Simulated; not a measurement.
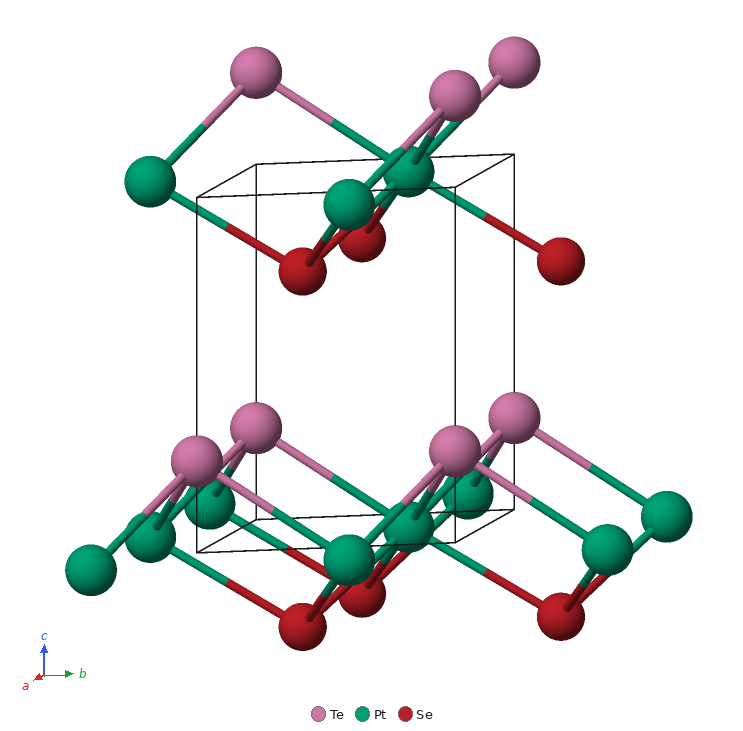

Crystal structure, ball-and-stick style, seen slightly off an axis. The outline marks the conventional unit cell. Periodic images bonded to atoms of the box are shown as well. Cell: a = 3.95 Å, b = 3.95 Å, c = 5.23 Å, α = 90.00°, β = 90.00°, γ = 120.00°.

The model was built from a structure listed in the Materials Project. Earlier steps of the study, as a rule a relaxation of our own, may have changed the cell and positions, so they can lie some per cent off the listed ones. A calculation with the program used it as input.

Q: What is this?

A: It has the composition TePtSe. The lattice is primitive hexagonal and the space group P3m1 (No. 156). In the cell are 1 Te, 1 Pt, 1 Se, which makes 1 formula unit. Te is linked to three Pt in a trigonal pyramidal arrangement at about 2.7 Å. Each Pt atom is coordinated by three Te and three Se in a distorted octahedral arrangement (about 2.7 Å to Te, 2.6 Å to Se). Each Se has three Pt in a trigonal pyramidal arrangement at about 2.6 Å. The contacts within bonding distance build TePtSe layers parallel to (001).

Setup: DFT PBEsol, scalar-relativistic, plane waves, PAW; plane-wave cutoff 420 eV, a 12×12×10 grid in reciprocal space, Gaussian smearing of 0.1 eV, no spin polarisation.

Q: Metal or not?

A: No gap: in this calculation bands cross the Fermi level.

Q: What charge does Bader's analysis assign to each element?

A: Te +0.41 e; Pt -0.25 e; Se -0.16 e.

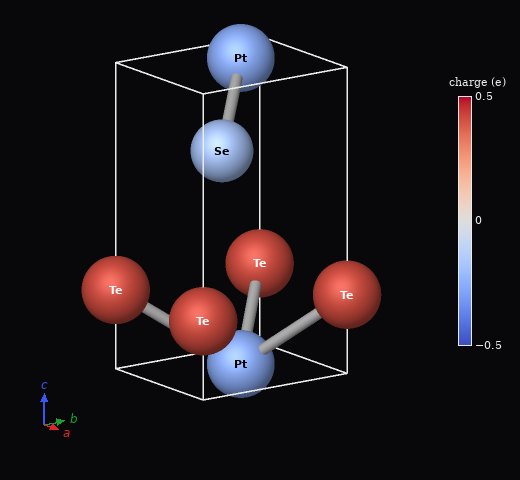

The atoms coloured by those charges. The run's cell of 3 atoms is drawn.

Q: Does this geometry sit at a stationary point of the energy?

A: No. The largest force is 0.24 eV/Å. The pressure is -4.4 GPa, so the cell would contract.

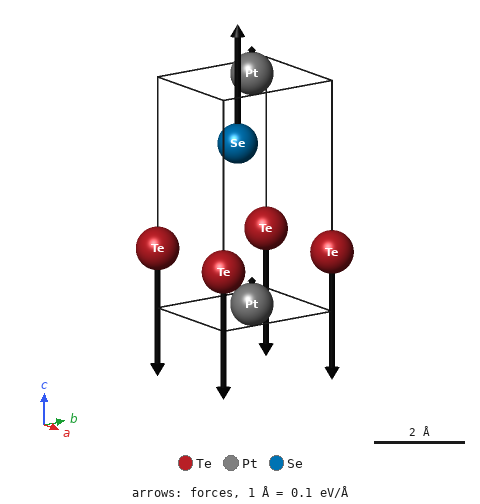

The forces as arrows. The run's cell of 3 atoms is drawn.

The PBEsol single point behind this (3 atoms in its input) took 3.9 min on one thread of Intel Xeon at 2.5 GHz (Skylake/Cascade Lake), with a peak memory of 0.71 GiB. The command was `dft run input.yaml --threads 1 --pin off --max-ram 2560MiB --backend cpu --events-out ev --progress --plain --runs-dir out`. The host was shared with other jobs. The program was a development build.
